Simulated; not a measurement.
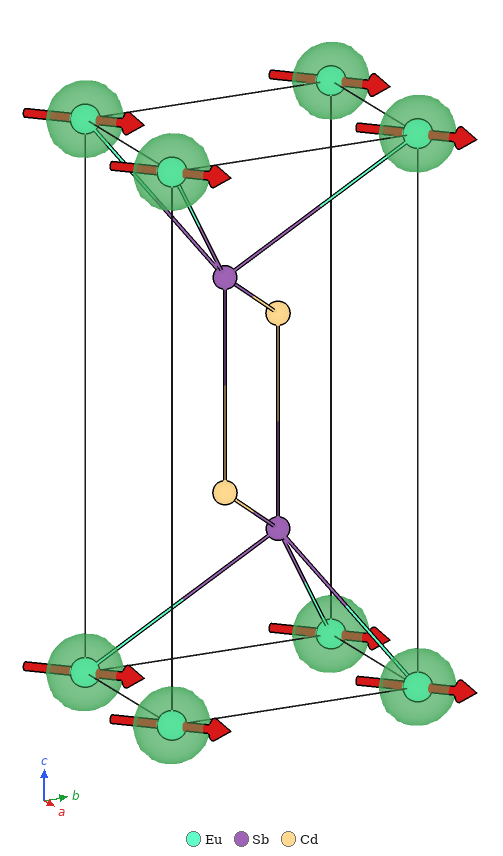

*EuCd2Sb2. Isosurface of the size of the magnetisation density at 3 e/Å³ (green), with the spin moments of the magnetic sites as arrows; seen slightly off an axis.*

Space group P-3m1; a cell that goes back to a database of computed crystals (as listed there, or changed since), not necessarily the ambient phase; computed pressure about −4 GPa in this cell; no Hubbard U on the f states.

Method: Kohn-Sham DFT of a periodic cell, LDA, spin-orbit coupling, built-in PAW.

Q: How are the spin moments arranged, and how large are they?

A: Spin moments: Eu 6.4 μB. There is one magnetic site in the cell.

The LDA band structure with spin-orbit coupling behind this (5 atoms in its input) took 6.9 min on 2 threads of AMD EPYC 9R14 (Zen 4), with a peak memory of 2.4 GiB. The host was shared, and the program was a development build.
